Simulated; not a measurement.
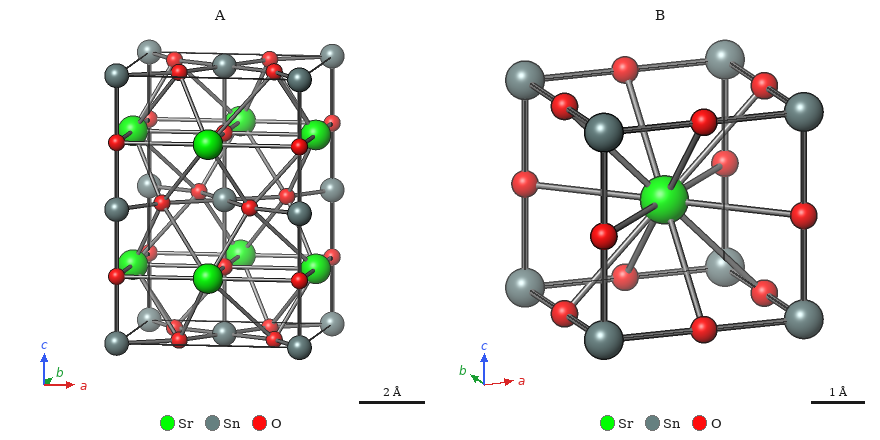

Two structures of SrSnO$_{3}$, each relaxed to rest (conventional cells in solid outline, small ones repeated, not to one scale). Method: DFT PBE, scalar-relativistic, plane waves, PAW, without spin polarisation.

**Which structures are these?**

A: 20 atoms a cell on a body-centred tetragonal lattice, I4/mcm. B: cubic perovskite, Pm-3m.

**Which polymorph is favoured?**

A is lower, by 37 meV/atom at this level of theory (energies at zero smearing). Volumes: A 13.7, B 13.9 Å³/atom.

Of two timed runs behind this (PBE cell relaxation), the shorter took 12 s of wall time and the longer 2 min, on 1 to 2 threads of Arm Neoverse V1 or Intel Xeon Platinum 8488C (Sapphire Rapids). Shared hosts; development build.
